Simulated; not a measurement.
## Run report: Ta₄N₅, geometry relaxation (part 3 of 3)

The same run, continued: Ta₄N₅ (slab, 9 atoms in the cell); DFT r2SCAN, scalar-relativistic, plane waves, PAW, no spin polarisation; cutoff 500 eV, 12×12×1 k-mesh, Gaussian smearing of 0.1 eV. The structure derives from an entry of the Crystallography Open Database. It belongs to a series of runs on one base structure; here: (1 1 1) slab, atoms relaxed.

Geometry of the input (Å; fractional positions):
```
3.1088  0.0000  0.0000
-1.5544  2.6923  0.0000
0.0000  0.0000  25.1534
N  0.6667  0.3333  0.2982
Ta 0.0000  0.0000  0.3486
N  0.3333  0.6667  0.3991
Ta 0.6667  0.3333  0.4495
N  0.0000  0.0000  0.5000
Ta 0.3333  0.6667  0.5505
N  0.6667  0.3333  0.6009
Ta 0.0000  0.0000  0.6514
N  0.3333  0.6667  0.7018
```

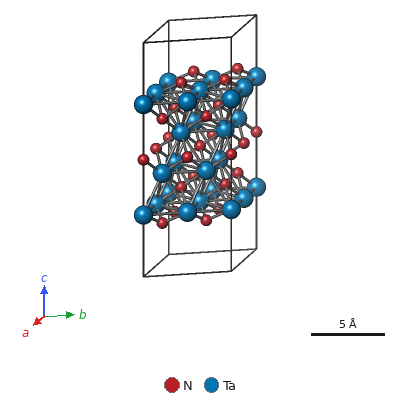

Fig. 1: The geometry at step 5 of the log (ball-and-stick view of the 2 × 2 repeat of the cell, with the vacuum cut short, seen slightly off an axis).

The program's output, continued:
```
SCF iter   1: F=—  HF=-41710.027435 eV  |F-HF|=—  |Δ(HF+E_count)|=         —  Δρ=4.52e-6  dr2=7.12e-8  dr2_τ=2.67e-9  ethr=9.24e-11  p=-0.000 e·Å  D=-1.57e-8 V/Å  ΔV_dip=0.00 eV  dr2_dipole=2.34e-13  V_vac-E_F(+/−)=5.54/5.54 eV  ⟨swp⟩=1.0  Hψ=2714  notcnv=0
efield: sawtooth ramp at fractional position 0.9800 (kept from the solve that this one continues, or follows in the run), width 0.0400; the density the first Hamiltonian is built on has a dipole p = -0.000 e·Å; the dipole correction subtracts the counter field D = -1.57e-8 V/Å, which shifts the + side's vacuum level by +0.00 eV against the − side's; the planar-averaged density in the ramp window peaks in size at 2.3e-7 e/Å³
SCF iter   2: F=-41710.027435 eV  HF=-41710.027435 eV  |F-HF|=1.86e-9  |Δ(HF+E_count)|=   3.70e-8  Δρ=1.85e-6  dr2=1.23e-8  dr2_τ=1.09e-9  ethr=9.24e-11  p=0.000 e·Å  D=2.36e-9 V/Å  ΔV_dip=-0.00 eV  dr2_dipole=1.86e-14  V_vac-E_F(+/−)=5.54/5.54 eV  ⟨swp⟩=13.3  Hψ=7674  notcnv=0
SCF 9 converged in 2 iterations: F = -41710.027435 eV  dr2 = 1.23e-8
WARN: The output density's exchange-correlation potential varies sharply where the density is thin. Do not read a vacuum level from v_tot or v_xc, or from such a field of the output density. On a cell that repeats whose density bears no net charge and no dipole along the vacuum's axis use v_es (v_loc + v_h of the components); under efield.dipole_correction with no amplitude use v_es + v_field, which holds any external_charges[].barrier, or the levels of the report's work_function block, which leave it out; under a non-zero efield.amplitude the vacuum is tilted and has no level; on a cell that repeats and bears such a dipole with no correction it is tilted too, and efield.dipole_correction with no amplitude gives each side of its ramp a level where efield: is served; in a cell that repeats whose density bears a net charge (total_charge, or a fill off its count) it is curved and has none; of a slab under crystal.periodic whose density bears no net charge use v_es, which has a level on each side, short of where the two are joined; of another it falls or rises all the way out and has none; of a slab beside external_charges read slab_vacuum_level instead, which it has where they leave it neutral. The grid or the basis barely resolves most such structure, and the values can differ between equally converged runs; as a rule a tighter scf.convergence.dr2_threshold does not remove it. Where the density itself ripples (under the LDA too) a higher basis.ecutwfc lessens it. The files hold the spikes' plane waves up to the density's cutoff. Files: v_tot_of_output_density and the like, and their columns of v_z.tsv (output.write_potential); v_xc_of_output_density and the like, and their columns of v_comp_z.tsv (output.write_potential_components). Measured: with its Gaussian average of σ = 0.25 Å subtracted twice, the exchange-correlation potential is over 0.1 eV at 7084 of the grid points where the equally averaged density (valence and model cores) is under 1e-3 e/Å³, and 0.619 eV at the most among them, at an averaged density of 4.4e-9 e/Å³. The input density's (outcome.potential() and, of a run that writes arrays, v_tot and v_xc) is over 0.1 eV, so measured, at 189 points of its own thin density, 0.358 eV at the most. See output.write_potential in the manual, Limitations
SCF converged after 2 iterations
Free energy (F): -41710.027435 eV
Harris-Foulkes:  -41710.027435 eV  (|F-HF|=1.86e-9)
Internal energy: -41710.011240 eV  (E = F + TS)
E sigma→0 (E₀):  -41710.019338 eV
Entropy (-TS):   -0.016195 eV (-1.799 meV/atom)
Fermi energy:    5.836557 eV
Dipole field:    D = -0.000000 V/Å  (p = -0.000000 e·Å, saw-weighted, corrected)
Work function:   Φ+ = 5.5406 eV   Φ− = 5.5406 eV
Levels:          The Fermi level and band energies are counted from a zero that moves with the ramp; work functions are not
--- Per-component energies (eV) ---
  E_band       = -1375.420053
  E_kinetic    = 2132.591532
  E_local      = -89121.524952  (includes V_loc(G=0)·N_el)
  E_nonlocal   = 284.409542
  E_hartree    = 43578.213912
  E_xc         = -1119.977442
  E_vxc        = -1315.460686  (∫ρ·V_xc dr)
  E_paw        = -34336.924185  (= ΣΔE_a)
  E_vpaw       = -580.763208  (= ΣTr[D̂ρ^β])
  E_aug_tail   = 0.000325  (compensation charges beyond the density's cutoff)
  E_vtau       = 68.887186  (kinetic-family band-sum trace: ∫τ·v_τ [+ j·A + Jᵃ·Aᵃ] dr)
  E_efield     = 0.000000  (sawtooth field / dipole correction)
  E_vefield    = 0.000000  (∫n·V_field dr)
  E_ewald      = 36876.372972
  E_core_change = -3.172944  (= ΣΔE_core)
  E_smearing   = -0.016195  (= −TS)
  E_closure    = 0.000000  (closes the sum)
  Σ components = -41710.027435   (vs F -41710.027435, Δ=0.00e0)
--- Forces (eV/Å), atoms counted from 1 ---
  atom   1  N      0.00000000     0.00000000    -0.00012148
  atom   2  Ta     0.00000000    -0.00000000     0.01216035
  atom   3  N     -0.00000000     0.00000000    -0.00190469
  atom   4  Ta     0.00000000     0.00000000    -0.00560087
  atom   5  N      0.00000000     0.00000000     0.00000005
  atom   6  Ta     0.00000000    -0.00000000     0.00560112
  atom   7  N      0.00000000    -0.00000000     0.00190522
  atom   8  Ta    -0.00000000     0.00000000    -0.01216045
  atom   9  N     -0.00000000    -0.00000000     0.00012079
  max |Σ_I F_I| component: 4.62e-8 eV/Å
--- Band table (eV; the first three rows and the last of 19) ---
  k-point 0: bands = ["-65.6048", "-65.6047", "-65.4281", "-65.4034", "-31.7942", "-31.6671", "-31.4408", "-31.2251", "-31.2251", "-31.2248", "-31.2248", "-31.1747", "-31.0883", "-31.0883", "-31.0552", "-31.0552", "-13.5368", "-12.8358", "-11.8656", "-10.2037", "-10.0009", "-3.7084", "-1.9214", "-1.5288", "-1.5288", "-1.0625", "-1.0625", "-0.3373", "-0.1103", "-0.1103", "1.2439", "1.5942", "1.5942", "2.2523", "2.5444", "2.5444", "4.6916", "4.6916", "4.6964", "5.7236", "5.7236", "5.8691", "6.6012", "6.6012", "7.4652", "7.4652", "7.5064", "8.0566"]
  k-point 1: bands = ["-65.6020", "-65.6019", "-65.4251", "-65.4011", "-31.7768", "-31.6574", "-31.4432", "-31.2826", "-31.2707", "-31.2363", "-31.2359", "-31.1760", "-31.1235", "-31.1005", "-31.0956", "-31.0614", "-13.4004", "-12.7273", "-11.8261", "-10.2012", "-10.0532", "-3.6364", "-2.0461", "-1.4697", "-1.4510", "-1.0318", "-0.9826", "-0.3958", "-0.2045", "-0.0667", "0.9906", "1.4200", "1.5603", "1.9412", "2.2340", "2.6115", "4.4333", "4.9806", "5.0512", "5.5980", "5.8651", "6.0538", "6.7269", "6.8165", "7.1120", "7.4529", "7.8789", "8.2195"]
  k-point 2: bands = ["-65.5943", "-65.5942", "-65.4169", "-65.3950", "-31.7286", "-31.6330", "-31.4765", "-31.4226", "-31.3767", "-31.2669", "-31.2658", "-31.2564", "-31.1970", "-31.1514", "-31.1318", "-31.0802", "-13.0286", "-12.4486", "-11.7603", "-10.1928", "-10.1420", "-3.3872", "-2.3271", "-1.3220", "-1.2705", "-1.1610", "-0.7969", "-0.6550", "-0.4165", "0.0156", "0.5288", "0.8480", "1.4685", "1.8090", "1.9850", "2.3730", "3.9315", "5.3311", "5.3880", "5.6659", "6.4657", "6.5411", "6.7672", "7.0093", "7.5951", "7.8100", "8.1228", "8.4923"]
  k-point 18: bands = ["-65.5571", "-65.5571", "-65.3715", "-65.3715", "-31.7790", "-31.7790", "-31.6969", "-31.6969", "-31.6340", "-31.5341", "-31.5310", "-31.5310", "-31.3956", "-31.3510", "-31.2394", "-31.2394", "-11.7305", "-11.5821", "-11.5821", "-9.7163", "-9.7163", "-2.6929", "-2.6929", "-2.1408", "-2.0836", "-1.1964", "-1.1964", "-1.0976", "-1.0041", "-1.0041", "0.0778", "0.0778", "1.9298", "1.9591", "2.4642", "2.4642", "5.7770", "5.8336", "5.8336", "6.7474", "7.1553", "7.1553", "7.2881", "8.2549", "8.3067", "8.3067", "9.0583", "9.0583"]
--- Relaxed structure (8 steps of the walk, 6 accepted, 0 SCFs on fresh bases) ---
  F+E_penalty+E_count = -41710.02743521 eV   max|allowed force component| = 1.227e-2 eV/Å
  atoms:
    - { symbol: N, position: [0.6666666666666666, 0.33333333333333337, 0.3080712013232708] }
    - { symbol: Ta, position: [-2.3222341058195363e-32, -1.4120149357359193e-31, 0.34362770538860027] }
    - { symbol: N, position: [0.3333333333333333, 0.6666666666666667, 0.397079076811948] }
    - { symbol: Ta, position: [0.6666666666666666, 0.33333333333333337, 0.4484594643845631] }
    - { symbol: N, position: [6.923563141044067e-32, 1.3771684410097728e-32, 0.49999999974684933] }
    - { symbol: Ta, position: [0.3333333333333333, 0.6666666666666667, 0.5515405349552779] }
    - { symbol: N, position: [0.6666666666666666, 0.33333333333333337, 0.6029209220088986] }
    - { symbol: Ta, position: [3.090693742204147e-32, 4.4453953406437213e-32, 0.6563722949981673] }
    - { symbol: N, position: [0.3333333333333333, 0.6666666666666667, 0.6919288003824249] }
```

Trajectory as extended XYZ (Å, eV, eV/Å), 8 frames, from step=1 to step=8:
```
9
Lattice="3.1088 0.0000 0.0000 -1.5544 2.6923 0.0000 0.0000 0.0000 25.1534" Properties=species:S:1:pos:R:3:forces:R:3 step=1 energy=-41707.73605
N     1.5544    0.8974    7.5000    0.0000   0.0000   5.4275
Ta    0.0000    0.0000    8.7692    0.0000   0.0000  -5.8644
N     0.0000    1.7949   10.0383    0.0000   0.0000   0.1439
Ta    1.5544    0.8974   11.3075    0.0000   0.0000  -0.1526
N     0.0000    0.0000   12.5767    0.0000   0.0000   0.0000
Ta    0.0000    1.7949   13.8458    0.0000   0.0000   0.1526
N     1.5544    0.8974   15.1150    0.0000   0.0000  -0.1439
Ta    0.0000    0.0000   16.3842    0.0000   0.0000   5.8645
N     0.0000    1.7949   17.6534    0.0000   0.0000  -5.4275
9
Lattice="3.1088 0.0000 0.0000 -1.5544 2.6923 0.0000 0.0000 0.0000 25.1534" Properties=species:S:1:pos:R:3:forces:R:3 step=2 energy=-41709.98955
N     1.5544    0.8974    7.6948    0.0000   0.0000   0.8038
Ta    0.0000    0.0000    8.6310    0.0000   0.0000  -0.5318
N     0.0000    1.7949    9.9872    0.0000   0.0000  -0.1258
Ta    1.5544    0.8974   11.2840    0.0000   0.0000  -0.1423
N     0.0000    0.0000   12.5767    0.0000   0.0000   0.0000
Ta    0.0000    1.7949   13.8693    0.0000   0.0000   0.1423
N     1.5544    0.8974   15.1661    0.0000   0.0000   0.1258
Ta    0.0000    0.0000   16.5223    0.0000   0.0000   0.5318
N     0.0000    1.7949   17.4586    0.0000   0.0000  -0.8038
9
Lattice="3.1088 0.0000 0.0000 -1.5544 2.6923 0.0000 0.0000 0.0000 25.1534" Properties=species:S:1:pos:R:3:forces:R:3 step=3 energy=-41710.02294
N     1.5544    0.8974    7.7790    0.0000   0.0000  -0.1304
Ta    0.0000    0.0000    8.6683    0.0000   0.0000  -0.0770
N     0.0000    1.7949   10.0015    0.0000   0.0000   0.0529
Ta    1.5544    0.8974   11.2851    0.0000   0.0000   0.0662
N     0.0000    0.0000   12.5767    0.0000   0.0000   0.0000
Ta    0.0000    1.7949   13.8683    0.0000   0.0000  -0.0662
N     1.5544    0.8974   15.1519    0.0000   0.0000  -0.0529
Ta    0.0000    0.0000   16.4850    0.0000   0.0000   0.0770
N     0.0000    1.7949   17.3744    0.0000   0.0000   0.1304
9
Lattice="3.1088 0.0000 0.0000 -1.5544 2.6923 0.0000 0.0000 0.0000 25.1534" Properties=species:S:1:pos:R:3:forces:R:3 step=4 energy=-41710.02737
N     1.5544    0.8974    7.7489    0.0000   0.0000  -0.0159
Ta    0.0000    0.0000    8.6423    0.0000   0.0000   0.0429
N     0.0000    1.7949    9.9881    0.0000   0.0000  -0.0144
Ta    1.5544    0.8974   11.2804    0.0000   0.0000  -0.0049
N     0.0000    0.0000   12.5767    0.0000   0.0000   0.0000
Ta    0.0000    1.7949   13.8730    0.0000   0.0000   0.0049
N     1.5544    0.8974   15.1652    0.0000   0.0000   0.0144
Ta    0.0000    0.0000   16.5111    0.0000   0.0000  -0.0429
N     0.0000    1.7949   17.4044    0.0000   0.0000   0.0159
9
Lattice="3.1088 0.0000 0.0000 -1.5544 2.6923 0.0000 0.0000 0.0000 25.1534" Properties=species:S:1:pos:R:3:forces:R:3 step=5 energy=-41710.02737 accepted=F
N     1.5544    0.8974    7.7487    0.0000   0.0000   0.0041
Ta    0.0000    0.0000    8.6434    0.0000   0.0000  -0.0101
N     0.0000    1.7949    9.9859    0.0000   0.0000   0.0325
Ta    1.5544    0.8974   11.2806    0.0000   0.0000  -0.0241
N     0.0000    0.0000   12.5767    0.0000   0.0000   0.0000
Ta    0.0000    1.7949   13.8728    0.0000   0.0000   0.0241
N     1.5544    0.8974   15.1675    0.0000   0.0000  -0.0325
Ta    0.0000    0.0000   16.5099    0.0000   0.0000   0.0101
N     0.0000    1.7949   17.4046    0.0000   0.0000  -0.0041
9
Lattice="3.1088 0.0000 0.0000 -1.5544 2.6923 0.0000 0.0000 0.0000 25.1534" Properties=species:S:1:pos:R:3:forces:R:3 step=6 energy=-41710.02737
N     1.5544    0.8974    7.7489    0.0000   0.0000  -0.0161
Ta    0.0000    0.0000    8.6423    0.0000   0.0000   0.0433
N     0.0000    1.7949    9.9881    0.0000   0.0000  -0.0148
Ta    1.5544    0.8974   11.2804    0.0000   0.0000  -0.0048
N     0.0000    0.0000   12.5767    0.0000   0.0000   0.0000
Ta    0.0000    1.7949   13.8730    0.0000   0.0000   0.0048
N     1.5544    0.8974   15.1652    0.0000   0.0000   0.0148
Ta    0.0000    0.0000   16.5111    0.0000   0.0000  -0.0433
N     0.0000    1.7949   17.4044    0.0000   0.0000   0.0161
9
Lattice="3.1088 0.0000 0.0000 -1.5544 2.6923 0.0000 0.0000 0.0000 25.1534" Properties=species:S:1:pos:R:3:forces:R:3 step=7 energy=-41710.02736 accepted=F
N     1.5544    0.8974    7.7487    0.0000   0.0000   0.0039
Ta    0.0000    0.0000    8.6434    0.0000   0.0000  -0.0097
N     0.0000    1.7949    9.9859    0.0000   0.0000   0.0325
Ta    1.5544    0.8974   11.2806    0.0000   0.0000  -0.0242
N     0.0000    0.0000   12.5767    0.0000   0.0000   0.0000
Ta    0.0000    1.7949   13.8728    0.0000   0.0000   0.0242
N     1.5544    0.8974   15.1675    0.0000   0.0000  -0.0325
Ta    0.0000    0.0000   16.5100    0.0000   0.0000   0.0097
N     0.0000    1.7949   17.4047    0.0000   0.0000  -0.0039
9
Lattice="3.1088 0.0000 0.0000 -1.5544 2.6923 0.0000 0.0000 0.0000 25.1534" Properties=species:S:1:pos:R:3:forces:R:3 step=8 energy=-41710.02744
N     1.5544    0.8974    7.7490    0.0000   0.0000  -0.0002
Ta    0.0000    0.0000    8.6434    0.0000   0.0000   0.0123
N     0.0000    1.7949    9.9879    0.0000   0.0000  -0.0021
Ta    1.5544    0.8974   11.2803    0.0000   0.0000  -0.0056
N     0.0000    0.0000   12.5767    0.0000   0.0000   0.0000
Ta    0.0000    1.7949   13.8731    0.0000   0.0000   0.0056
N     1.5544    0.8974   15.1655    0.0000   0.0000   0.0021
Ta    0.0000    0.0000   16.5100    0.0000   0.0000  -0.0123
N     0.0000    1.7949   17.4043    0.0000   0.0000   0.0002
```

Key numbers:

| quantity | value |
| --- | --- |
| outcome | converged |
| electrons treated | 77 |
| free energy | −41710.0274 eV |
| work function, top face | 5.54 eV |
| work function, bottom face | 5.54 eV |
| Fermi energy | 5.837 eV |
| gap on the k-point mesh | none (metallic) |
| final volume | 210.53 Å³ |
| work function (upper face) | 5.54 eV |
| largest force (length of the vector) at the end | 0.012 eV/Å |
| hardware | 1 thread of Intel Xeon @ 2.50GHz (Skylake/Cascade Lake), 64 GiB of memory available, shared host |
| wall time | 7.5 min |
| peak memory | 1 GiB |

Notes:

Warnings of the run: the exchange-correlation potential is rough where the density is thin. Spin–orbit coupling is left out, which matters for Ta. The cell holds an odd number of electrons but the run has no spin polarisation.
